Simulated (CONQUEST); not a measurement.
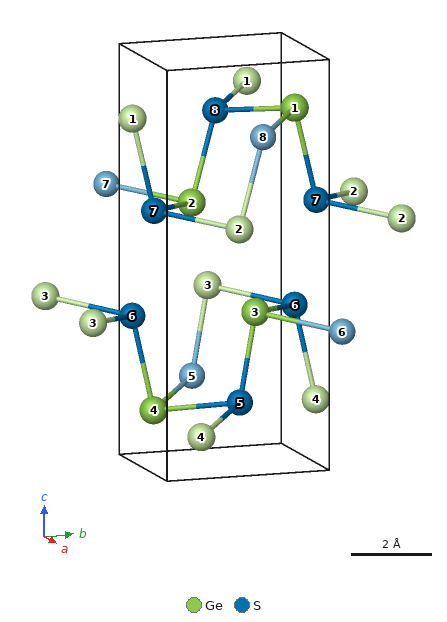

*The structure as given in the input (ball-and-stick view of the cell of the calculation, seen slightly off an axis; neighbours outside the cell are drawn fainter; atoms are numbered from 1 in the order of the input).*

Near neighbours in the crystal (not all of them lie inside the picture): Ge has 3 S at 2.31 to 2.60 Å; S has 3 Ge at 2.31 to 2.60 Å.

**Converge calculation, with input and output: GeS**

System: GeS (P1, 8 atoms in the cell).
Method: Kohn-Sham DFT of a periodic cell, PBEsol, PseudoDojo NC PBEsol, no spin polarisation (CONQUEST 1.3).

The structure derives from an entry of the Crystallography Open Database. It belongs to a series of runs on one base structure; here: k_mesh = [1, 1, 1].

The input:
```
IO.Title GeS
IO.Coordinates coords.dat
IO.FractionalAtomicCoords T
IO.Iprint 2
IO.Iprint_init 1
General.NumberOfSpecies 2
General.PseudopotentialType hamann
AtomMove.TypeOfRun static
AtomMove.FullStress T
Grid.GridCutoff 120
DM.SolutionMethod diagon
Diag.MPMesh T
Diag.GammaCentred T
Diag.MPMeshX 1
Diag.MPMeshY 1
Diag.MPMeshZ 1
Diag.kT 0.00183747
minE.SCTolerance 1e-6
SC.MaxIters 100
IO.AtomChargeOutput T
%block ChemicalSpeciesLabel
1 72.610 Ge
2 32.070 S
%endblock
```

Machine: 1 thread of Intel Xeon @ 2.60GHz (Ice Lake), 24 GiB of memory available, shared host.

Run as:
```bash
OMP_NUM_THREADS=1 Conquest
```

Log:
```
Simulation cell dimensions:     6.8899 a0 x     8.1239 a0 x    19.8062 a0

      Atomic coordinates (a0)
         Atom         X         Y         Z  Species
            1    5.1300    7.0075   17.2282        1
            2    1.8807    2.9726   12.3064        1
            3    5.1109    5.0435    7.4979        1
            4    1.8312    1.0846    2.3996        1
            5    5.0603    4.2836    3.1706        2
            6    1.5999    0.0983    6.9771        2
            7    5.0472    8.1206   12.6956        2
            8    1.8606    4.1657   16.6723        2

         Monkhorst-Pack mesh:   1 x   1 x   1 gamma-centred
        This calculation includes non-local pseudopotentials,
         with a maximum core radius of      7.09479220

    Job title: GeS
    Job to be run: static calculation

    Ground state search:
      Support functions represented with PAO basis
      1:1 PAO to SF mapping
      Non-spin-polarised electrons
      Solving for the K matrix using diagonalisation
      Using Fermi-Dirac smearing

    Integration grid size:     36 x   48 x  100

    Integration grid spacing:  0.191 a0 x 0.169 a0 x 0.198 a0

    Number of species:  2
    --------------------------------------------------------
    |   #  mass (au)  Charge (e)  SF Rad (a0)  NSF  Label  |
    --------------------------------------------------------
    |   1     72.610      14.000        7.328   14  Ge     |
    |   2     32.070       6.000        6.338    9  S      |
    --------------------------------------------------------
          SCF tolerance:                 0.00000100
          SCF iterations:               100

    LibXC version:  6. 2. 2
    Using the GGA functional Perdew, Burke & Ernzerhof SOL
    Using the GGA functional Perdew, Burke & Ernzerhof SOL

           radial cut-off to be used is taken to be max PAO cut-off radius for this species:    7.094792

           greatest ang. mom. for making density from PAOs:  2

           radial cut-off to be used is taken to be max PAO cut-off radius for this species:    6.083497

           greatest ang. mom. for making density from PAOs:  2
    Minimum blocs/proc is     2700. Maximum blocs/proc is     2700
    set_atom_dens: In set_atomic_density, electrons :      80.000000000000
 matrix_size & matrix_size_padH =           92          92

    Screened ion int: energy:    -314.511289710473 Ha

    new_SC_potl: Starting.  Tolerance:  0.10000E-05

    PulayMixSC: Starting Pulay mixing, A_up =  0.500 A_dn =  0.500
    PulayMixSC: Spin non-polarised calculation.
          Harris-Foulkes Energy            :      -400.591277730537968 Ha
          (TS=0 as O(N) or entropic contribution is negligible)
          DFT Total Energy                 :      -400.389437615572888 Ha
          Total number of electrons        :        79.999999999996916
    PulayMixSC: Pulay iteration     1 residual:              0.21826E-02
          Harris-Foulkes Energy            :      -400.521864808867690 Ha
          GroundState Energy (E-(1/2)TS)   :      -400.521958745574977 Ha
          Free Energy (E-TS)               :      -400.522052682282265 Ha
          DFT Total Energy                 :      -400.441048634635365 Ha
          Total number of electrons        :        80.000047574970225
    PulayMixSC: Pulay iteration     2 residual:              0.10926E-02
          Harris-Foulkes Energy            :      -400.527927992176160 Ha
          GroundState Energy (E-(1/2)TS)   :      -400.527936262534979 Ha
          Free Energy (E-TS)               :      -400.527944532893798 Ha
          DFT Total Energy                 :      -400.382295803523562 Ha
          Total number of electrons        :        80.000063810350412
    PulayMixSC: Pulay iteration     3 residual:              0.76070E-03
          Harris-Foulkes Energy            :      -400.530082544502875 Ha
          GroundState Energy (E-(1/2)TS)   :      -400.530123023152669 Ha
          Free Energy (E-TS)               :      -400.530163501802463 Ha
          DFT Total Energy                 :      -400.349598601982223 Ha
          Total number of electrons        :        80.000074688431269
    PulayMixSC: Pulay iteration     4 residual:              0.76518E-03
          Harris-Foulkes Energy            :      -400.506336254413441 Ha
          GroundState Energy (E-(1/2)TS)   :      -400.506356776212613 Ha
          Free Energy (E-TS)               :      -400.506377298011785 Ha
          DFT Total Energy                 :      -400.503542733827430 Ha
          Total number of electrons        :        80.000086033392463
    PulayMixSC: Pulay iteration     5 residual:              0.16027E-03
          Harris-Foulkes Energy            :      -400.505903290068545 Ha
          GroundState Energy (E-(1/2)TS)   :      -400.505924378494171 Ha
          Free Energy (E-TS)               :      -400.505945466919798 Ha
          DFT Total Energy                 :      -400.505215947112902 Ha
          Total number of electrons        :        80.000088939997937
    PulayMixSC: Pulay iteration     6 residual:              0.76265E-04
          Harris-Foulkes Energy            :      -400.506066178049423 Ha
          GroundState Energy (E-(1/2)TS)   :      -400.506094938965930 Ha
          Free Energy (E-TS)               :      -400.506123699882437 Ha
          DFT Total Energy                 :      -400.504220686490157 Ha
          Total number of electrons        :        80.000088862928251
    PulayMixSC: Pulay iteration     7 residual:              0.88476E-04
          Harris-Foulkes Energy            :      -400.505780365983014 Ha
          GroundState Energy (E-(1/2)TS)   :      -400.505804313790236 Ha
          Free Energy (E-TS)               :      -400.505828261597458 Ha
          DFT Total Energy                 :      -400.505764972488123 Ha
          Total number of electrons        :        80.000089373560016
    PulayMixSC: Pulay iteration     8 residual:              0.15569E-04
          Harris-Foulkes Energy            :      -400.505776402336039 Ha
          GroundState Energy (E-(1/2)TS)   :      -400.505800828362680 Ha
          Free Energy (E-TS)               :      -400.505825254389379 Ha
          DFT Total Energy                 :      -400.505770224297521 Ha
          Total number of electrons        :        80.000090151564663
    PulayMixSC: Pulay iteration     9 residual:              0.59465E-05
          Harris-Foulkes Energy            :      -400.505775242672428 Ha
          GroundState Energy (E-(1/2)TS)   :      -400.505799951924985 Ha
          Free Energy (E-TS)               :      -400.505824661177542 Ha
          DFT Total Energy                 :      -400.505771040364266 Ha
          Total number of electrons        :        80.000090007145047
    PulayMixSC: Pulay iteration    10 residual:              0.39762E-05
          Harris-Foulkes Energy            :      -400.505775433066276 Ha
          GroundState Energy (E-(1/2)TS)   :      -400.505799977027152 Ha
          Free Energy (E-TS)               :      -400.505824520988085 Ha
          DFT Total Energy                 :      -400.505774422632385 Ha
          Total number of electrons        :        80.000089552700942
    PulayMixSC: Pulay iteration    11 residual:              0.20799E-05
          Harris-Foulkes Energy            :      -400.505774975802524 Ha
          GroundState Energy (E-(1/2)TS)   :      -400.505799554199825 Ha
          Free Energy (E-TS)               :      -400.505824132597127 Ha
          DFT Total Energy                 :      -400.505774942938274 Ha
          Total number of electrons        :        80.000089943785085
    PulayMixSC: Pulay iteration    12 residual:              0.63405E-06
    PulayMixSC: Reached SCF tolerance of  0.63405E-06 after     12 iterations
      | Number of electrons      =        80.000090
      |* band energy as 2Tr[K.H] =       -59.282698417948566 Ha
      |  screened ion-ion energy =      -314.511289710473193 Ha
      |  Ha correction           =         2.231664182040412 Ha
      |  XC correction           =       -28.943450777029327 Ha
      | GS Energy as E-(1/2)TS   =      -400.505799554199825 Ha
      | Free Energy as E-TS      =      -400.505824132597127 Ha
      |* Harris-Foulkes energy   =      -400.505774975802524 Ha
      |* DFT total energy        =      -400.505774942938274 Ha
      |  estimated accuracy      =        -0.000000032864250 Ha

    force: Forces on atoms (Ha/a0)
    force:  Atom   X              Y              Z
    force:     1   0.0192848363   0.0500121212   0.0011486849
    force:     2  -0.0287972446   0.0428311984  -0.0204965816
    force:     3  -0.0064292245  -0.0239874899   0.0267848123
    force:     4  -0.0153615761  -0.0255025894   0.0013991357
    force:     5   0.0171796145   0.0354938918  -0.0740544333
    force:     6   0.0063445875   0.0416001141   0.0462494859
    force:     7   0.0286754666  -0.0623213431  -0.0539843990
    force:     8  -0.0209541727  -0.0583148889   0.0728975002

    force: Maximum force :        0.07405443(Ha/a0) on atom         5 in z direction
    force: Force Residual:        0.06699251 Ha/a0
    force: Total stress:        -21.62108195    -0.91535661    -1.22756542 GPa
                            -0.91535661   -20.11237266    -1.25044311
                            -1.22756542    -1.25044311   -15.92543365
    force: Average pressure:     19.21962942 GPa

    force: Finished force
    get_E_and_F: Change in energy during last step of electronic optimisation:  0.45726E-06

    BIBLIOGRAPHY: Please consider citing the following references in the conquest.bib file

    CONQUEST:         Bowler2002pt, Miyazaki2004, Nakata2020
    Basis:            Bowler2019
    DM:               Bowler:2006xr
    Pseudopotentials: Hamann2013, Bowler2019
    XC references from LibXC:
```

File coords.dat:
```
    6.8899414504     0.0000000000     0.0000000000
    0.0000000000     8.1239326098     0.0000000000
    0.0000000000     0.0000000000    19.8062195122
8
  0.7445610000   0.8625770000   0.8698380000 1 T T T
  0.2729620000   0.3659120000   0.6213400000 1 T T T
  0.7417970000   0.6208230000   0.3785630000 1 T T T
  0.2657800000   0.1335090000   0.1211550000 1 T T T
  0.7344540000   0.5272770000   0.1600810000 2 T T T
  0.2322120000   0.0120970000   0.3522680000 2 T T T
  0.7325520000   0.9995840000   0.6409900000 2 T T T
  0.2700440000   0.5127650000   0.8417720000 2 T T T
```

Summary:

```tsv
quantity	value
outcome	converged
space group (tolerance 0.01 Å)	P1 (1)
electrons treated	80
free energy	−10898.3187 eV
Fermi energy of the self-consistent step	−4.214 eV
gap on the k-point mesh	0.71 eV
pressure	19.22 GPa
largest force (length of the vector)	4.920 eV/Å
wall time	35 s
peak memory	0.81 GiB
```

Notes:

Settings noted for this run: k_mesh = [1, 1, 1]. The settings depart from the standard set-up of this series, which can bear on the numbers. Points of doubt noted for this run: small atomic basis.
